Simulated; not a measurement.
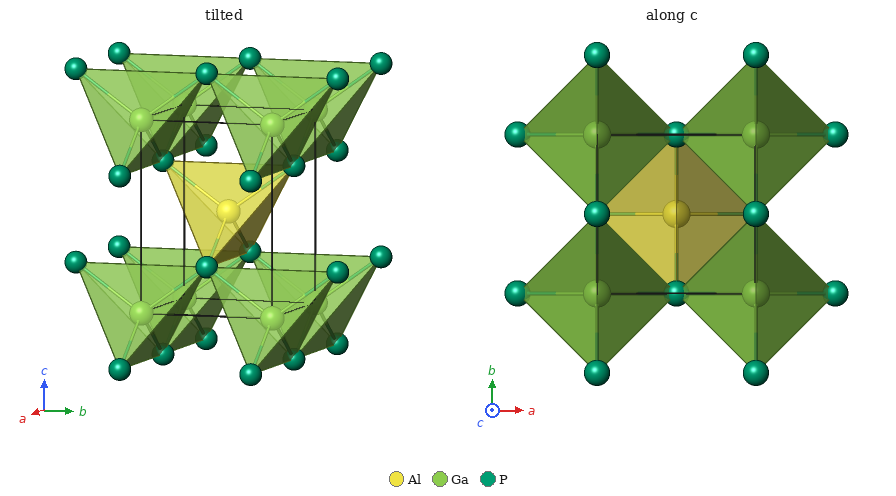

Shown here is a polyhedral view of the crystal, taken slightly off an axis and along the c axis. Thin lines show the conventional unit cell, with boundary atoms drawn in all their periodic places. Some atoms of the next cells are drawn as well. Cell: a = 3.90 Å, b = 3.90 Å, c = 5.50 Å, α = 90.00°, β = 90.00°, γ = 90.00°.

Starting structure: a structure listed in the Materials Project. Earlier steps of the study may have refined or changed the cell and positions. A calculation with the program used it as input.

> What is this?

The structure is one of AlGaP$_{2}$. Space group: P-4m2 (No. 115). Lattice: primitive tetragonal. The cell has 4 atoms, namely 1 Al, 1 Ga, 2 P. The polyhedra are AlP4 tetrahedra and GaP4 tetrahedra; they share corners. Each Al has four P in a tetrahedral arrangement at about 2.4 Å. Ga is coordinated by four P in a tetrahedral arrangement at about 2.4 Å. Around each P lie two Al and two Ga in a tetrahedral arrangement (about 2.4 Å to Al, 2.4 Å to Ga). The bonds build a three-dimensional framework.

Results below were computed with DFT PBE, scalar-relativistic, plane waves, PAW; the settings were an energy cutoff of 420 eV, 8×8×6 k-points, Gaussian smearing of 0.02 eV, no spin polarisation.

> How large a gap does the method give, if there is one?

A semiconductor at this level, with a gap of 1.63 eV, indirect.

> How are the electrons shared out in a Bader analysis?

Al +2.09 e; Ga +0.84 e; P -1.47 e.

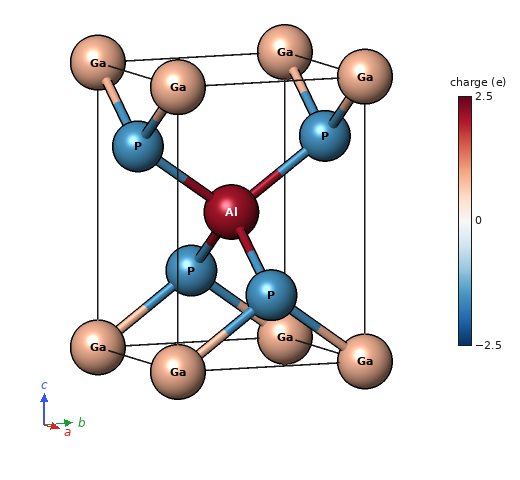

The atoms coloured by those charges. The run's cell of 4 atoms is drawn.

> Has the structure come to rest?

Yes. All forces vanish to within 0.01 eV/Å. The pressure is 0.0 GPa, close to zero.

Timing: the PBE single point behind this (4 atoms in its input) took 87 s of wall time on one thread of Arm Neoverse V2. The command was `dft run input.yaml --threads 1 --pin off --max-ram 2560MiB --backend cpu --events-out ev --progress --plain --runs-dir out`. The host was shared with other jobs. The program was a development build.
